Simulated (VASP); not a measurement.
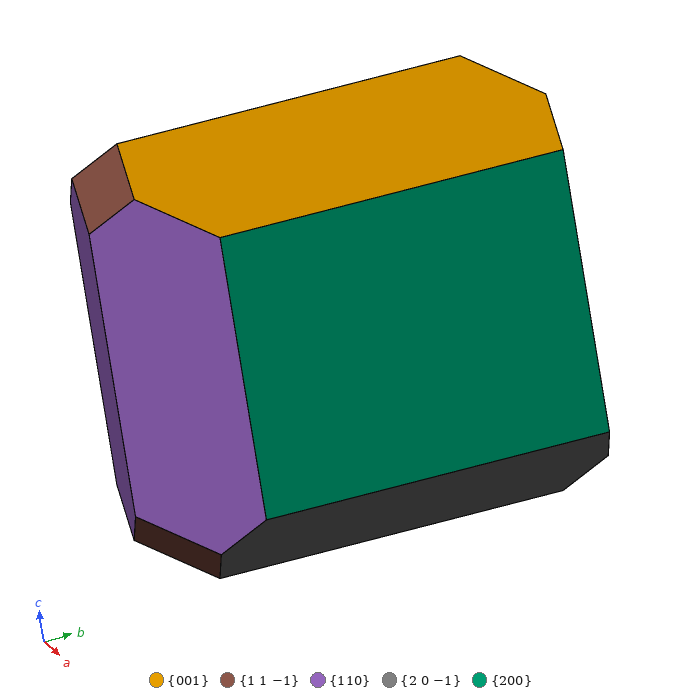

InSe, space group C2/m (No. 12), a = 11.653 Å, b = 4.109 Å, c = 5.073 Å, α = 90.00°, β = 109.86°, γ = 90.00°. The shape was computed with the Donnay–Harker form of the Bravais–Friedel law: planes with larger spacing d grow more slowly and so show as larger faces; centring, glide planes and screw axes halve or divide d. Origin: a cell listed in the Materials Project, as set up for an electronic-structure calculation. Forms under 0.4 % of the area are left out.

Q: Why is the form written {200} rather than {100}?

A: The reflection 100 is extinguished by the lattice centring of C2/m: equivalent layers repeat every d/2 = 5.480 Å, and the rule uses that shorter spacing.

Q: List the forms with their spacings and shares.

A:
| form | faces | d (Å) | share of area (%) |
| --- | --- | --- | --- |
| {110} | 4 | 3.848 | 29.4 |
| {200} | 2 | 5.480 | 27.9 |
| {001} | 2 | 4.771 | 23.2 |
| {2 0 -1} | 2 | 4.418 | 15.5 |
| {1 1 -1} | 4 | 3.187 | 4.0 |

The PBE single point behind this (4 atoms in its input) took 4.1 min of wall time on one MPI rank of Intel Xeon 6975P-C (Granite Rapids). Launch command: `mpirun -np 1 vasp_std > vasp.out`. The host was shared, so the time is rough.
